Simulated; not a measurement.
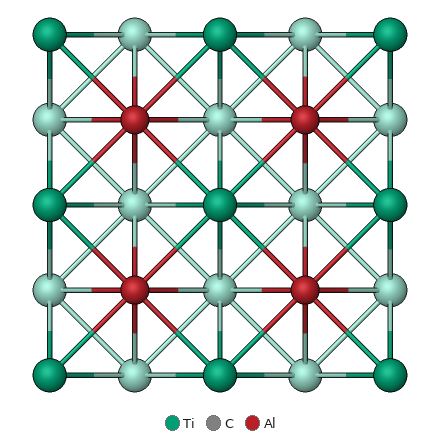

The system is Na on a Ti₃AlC(100) slab cut from the Pm-3m phase (10 atoms of substrate and one adsorbate in a 1 × 1 cell); the picture shows it without the atoms that are moved over the map. One Na atom a 1 × 1 cell is placed over a mesh of places on the rigid (1 0 0) surface, and only its height is relaxed. Places are given modulo a cell vector. The map is drawn in real space over the plane of the surface. Grid: 6 × 6 points. Energies are in meV, from the lowest grid point. With one adsorbate in each 1 × 1 cell, its nearest image is 4.1 Å away, so neighbouring adsorbates interact. Computed with DFT PBEsol, scalar-relativistic, plane waves, PAW.

Range: place along a₁ from 0.000 to 0.833; place along a₂ from 0.000 to 0.833.

What will the energy surface look like?

Answer. The lowest grid point is at a fourfold hollow (Al–Al–Ti–Ti) over a second-layer Ti atom, (0/6, 3/6) of the cell vectors; the map holds 2 wells of about this depth. No other kind of well shows on this grid. The highest grid point, the top site over a surface Ti atom, (0/6, 0/6) of the cell vectors, lies 387 meV above the lowest. On the interpolated surface the easiest way out of the lowest well to a well of about the same depth near a fourfold hollow (Al–Al–Ti–Ti) over a second-layer Ti atom, (3/6, 0/6) of the cell vectors passes a barrier of about 24 meV. At the lowest point the adsorbate has 2 Ti at 3.30 Å and 2 Al at 3.39 Å as nearest neighbours, at the highest 1 Ti at 3.11 Å. Its relaxed height above the top atom is 2.57 Å at the lowest and 3.11 Å at the highest point.

| place along a₂ ↓, place along a₁ → | 0/6 | 1/6 | 2/6 | 3/6 | 4/6 | 5/6 |
| --- | --- | --- | --- | --- | --- | --- |
| 5/6 | 314 | 247 | 92 | 6 | 92 | 247 |
| 4/6 | 125 | 92 | 39 | 19 | 39 | 92 |
| 3/6 | 0 | 6 | 19 | 26 | 19 | 6 |
| 2/6 | 125 | 92 | 39 | 19 | 39 | 92 |
| 1/6 | 314 | 247 | 92 | 6 | 92 | 247 |
| 0/6 | 387 | 314 | 125 | 0 | 125 | 314 |

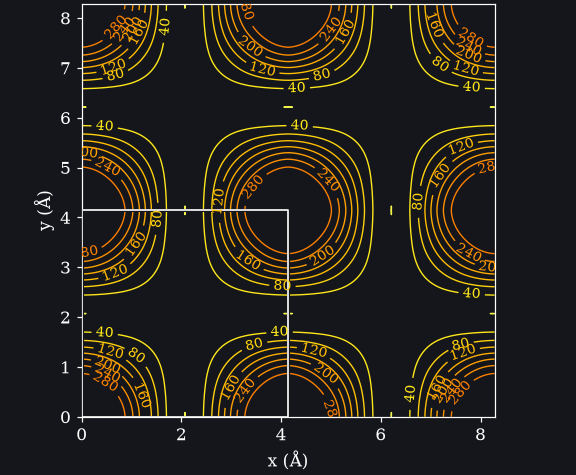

The picture shows contour lines labelled in meV (none above 280), the outline of one cell of the 2 × 2 shown. Between grid points the surface is interpolated.
